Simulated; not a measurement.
**A Fermi-surface study of BaHg (Pm-3m)**

```
Ba Hg
1.0
     4.17876    0.00000    0.00000
     0.00000    4.17876    0.00000
     0.00000    0.00000    4.17876
Ba Hg
1 1
Direct
  0.00000 0.00000 0.00000
  0.50000 0.50000 0.50000
```

The calculation used an electronic-structure code, DFT PBE, scalar-relativistic, plane waves, PAW; levels and slopes on a dense k mesh at the converged density. No spin polarisation. The levels come from a k mesh of 28×28×28 points. Cell and positions as given, without relaxation. The cell comes from a database of computed structures, not from a measurement.

Part 1: The sheets

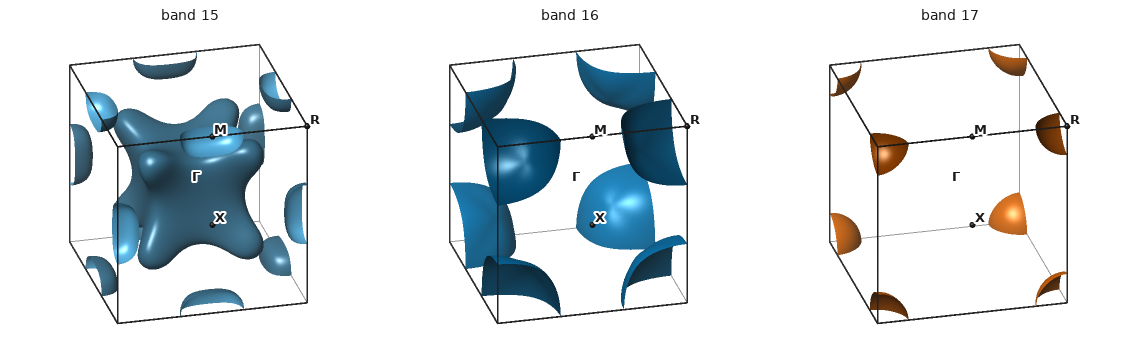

Fermi surface of this crystal. Each panel holds one band. The brighter face of a sheet looks towards empty states.

Summarise the topology of this Fermi surface.

Answer. Three bands cross the Fermi level; this is a three-dimensional metal.

Band 15: one hole pocket centred at Γ (16 % of the zone) and three hole pockets centred at M (each 1.2 % of the zone).
Band 16: one electron pocket centred at R (18 % of the zone).
Band 17: one electron pocket centred at R (1.8 % of the zone).
A pocket cut by a face of the zone is counted once with the part on the opposite face.

How large are the density of states and the plasma frequency?

Answer. The density of states at the Fermi level is 1.4 states/eV per primitive cell. The intraband plasma frequency is 4.8 eV in all directions.

Part 2: Speeds

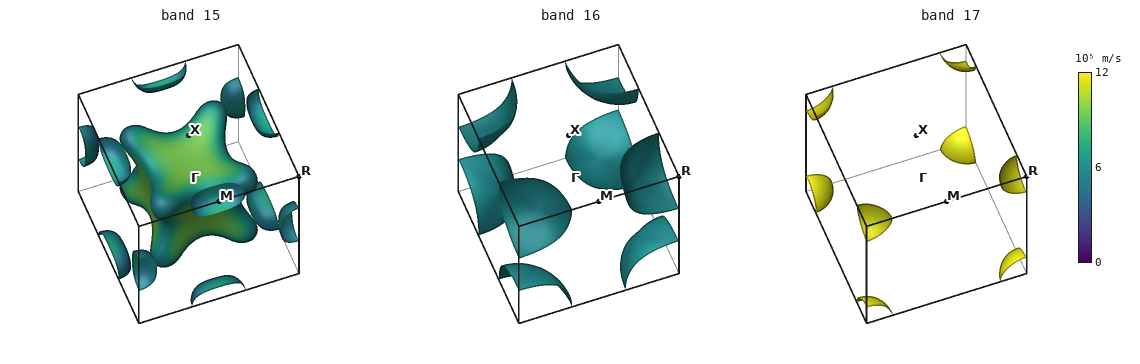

Fermi surface of this crystal, coloured by the Fermi speed.

Give the range and mean of the Fermi speed for each band.

Answer. Band 15: 4.9 to 9.7 × 10⁵ m/s over most of the sheet, 6.8 × 10⁵ m/s on average over states. Band 16: 5.5 to 5.9 × 10⁵ m/s over most of the sheet, 5.7 × 10⁵ m/s on average over states. Band 17: 11 to 12 × 10⁵ m/s over most of the sheet, 12 × 10⁵ m/s on average over states.

Which of these bands adds most to the density of states at the Fermi level?

Answer. Band 15, with 0.79 of 1.4 states/eV per cell.

Part 3: Cuts and bands

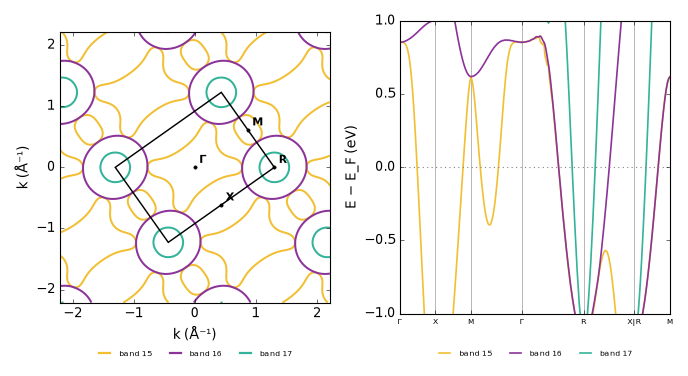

This crystal: cut through the Fermi surface in the plane through Γ, R and M, and the bands that cross the Fermi level.

For each band, read its level at the labelled points (eV from the Fermi level).

Answer.
| band | Γ | R | M | X |
| --- | --- | --- | --- | --- |
| band 15 | +0.85 | below | +0.62 | below |
| band 16 | +0.85 | below | +0.62 | above |
| band 17 | above | below | above | above |

Negative values are filled states; "above" and "below" lie outside the plotted window.

Part 4: Weight on the atoms

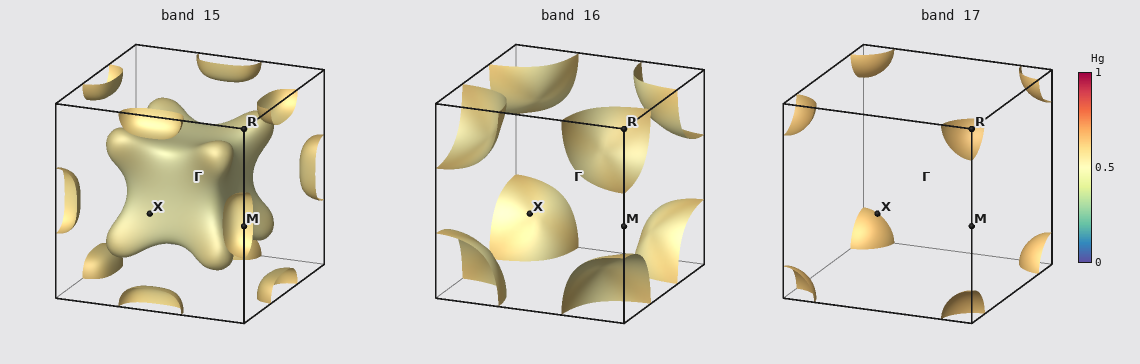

Fermi surface of this crystal, coloured by the weight of the states on Hg (Voronoi cells).

How much Hg character do the sheets have, and what else?

Answer. Band 15: Hg (54 %) and Ba (46 %). Band 16: Hg (57 %) and Ba (43 %). Band 17: Hg (64 %) and Ba (36 %).

Spin-orbit coupling is left out; with Ba and Hg it can split, shift or remove sheets. Necks and pockets thinner than about two mesh steps aren't resolved, so separate pockets may in truth be joined.

Time for the whole run: 45 s on 1 thread of Intel(R) Xeon(R) Platinum 8259CL CPU @ 2.50GHz (Skylake/Cascade Lake), with other jobs on the host, peak memory 0.77 GiB.
